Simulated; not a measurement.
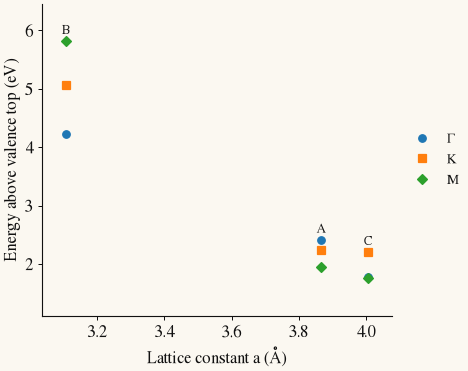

Lowest conduction level at each named k point, counted from the valence-band top at Γ, for three wurtzite crystals against the lattice constant, each in a cell relaxed with r2SCAN. All by the program with PBE, without spin-orbit coupling, no moments; potentials: built-in PAW set.

> Which letter is which compound? They are AlAs, AlP and AlN.

A is AlP; B is AlN; C is AlAs.

> How does the value at Γ change from N to As?

AlN 4.23, AlP 2.41 and AlAs 1.78 eV: it falls at each step to the heavier element.

```
compound  a (Å)   k mesh  Γ (eV)  K (eV)  M (eV)
     AlN  3.107  12×12×6    4.23    5.06    5.81
     AlP  3.867  12×12×4    2.41    2.24    1.95
    AlAs  4.006  12×12×4    1.78    2.20    1.76
```

LDA, GGA and most meta-GGA functionals understate gaps. The usual form of AlP is zincblende. AlAs: spin-orbit coupling is left out, which matters for As. The usual form of AlAs is zincblende.

Timing: 3 timed runs behind this (inputs of 4 atoms) took 1.5 to 16 s of wall time each, on 2 to 4 threads of various Arm Neoverse and Intel Xeon processors. The hosts were shared, and the program was a development build.
